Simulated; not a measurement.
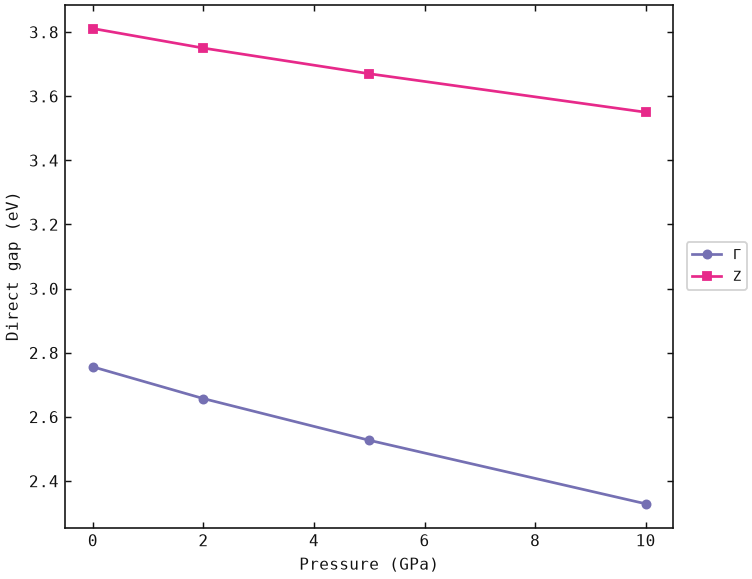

Direct gap at each named k point.

System: MgC2, space group P4_2/mnm (No. 136), 6 atoms in the cell. Cell and atoms are relaxed at each pressure; at 0 GPa, a = 3.923 Å, c = 4.910 Å (tetragonal axes). PBEsol, built-in PAW, no spin polarisation, no spin-orbit coupling, 7×7×6 k mesh, 420 eV cutoff, Fermi-Dirac smearing of 0.05 eV.

### How does each gap move from 0 GPa to 10 GPa?

Γ falls by 0.43 eV and Z falls by 0.26 eV.

### What are the pressure coefficients?

Straight lines through the points have slopes of −42 at Γ and −26 at Z (meV per GPa).

The values:
```
pressure  Γ (eV)  Z (eV)  volume (Å³/atom)
   0 GPa    2.76    3.81             12.60
   2 GPa    2.66    3.75             12.29
   5 GPa    2.53    3.67             11.91
  10 GPa    2.33    3.55             11.38
```

The smallest gap over all k points computed is 2.36, 2.25, 2.12 and 1.93 eV in turn; it lies up to 0.40 eV under the lowest value plotted. The PAW data sets were made with another functional. LDA, GGA and most meta-GGA functionals understate gaps. The cell comes from a database of computed structures, and whether it is the stable form of this composition wasn't checked. A mesh with an odd division misses points of the zone boundary, where a smaller gap can lie.

Timing: 4 timed runs behind this (PBEsol cell relaxation; inputs of 6 atoms) took 13 to 15 s of wall time each, on 2 threads of Arm Neoverse V2. Launch command: `dft run input.yaml --threads 2 --pin off --max-ram 5632MiB --backend cpu --events-out ev --progress --plain --runs-dir out`. The hosts were shared with other jobs. The program was a development build.
